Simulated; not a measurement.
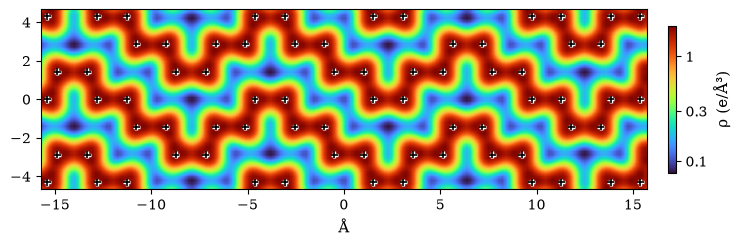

The valence charge density (pseudo) on a plane through atoms (crosses mark nuclei in the plane).

Method: DFT LDA, scalar-relativistic, plane waves, PAW.

Candidates:
A. AlGaN$_{2}$, a = 3.12 Å, b = 3.12 Å, c = 4.38 Å, α = 90.00°, β = 90.00°, γ = 90.00°. Space group P-4m2; a cell that goes back to a database of computed crystals (as listed there, or changed since), not necessarily the ambient phase.
B. C, a = 2.49 Å, b = 2.49 Å, c = 30.76 Å, α = 90.00°, β = 90.00°, γ = 120.00°. Space group R-3m.

> Which system is this?

Candidate B: C on the (110) plane of the conventional cell, which holds C. C–C (1.53 Å): the density is about 1.7 e/Å³ at the midpoint.

Of two timed runs behind this (LDA single point), the shorter took 2.1 s of wall time and the longer 3.5 s, on 1 to 2 threads of Intel Xeon Platinum 8259CL (Skylake/Cascade Lake) or virtual AMD Turin (Zen 5). Shared hosts; development build.
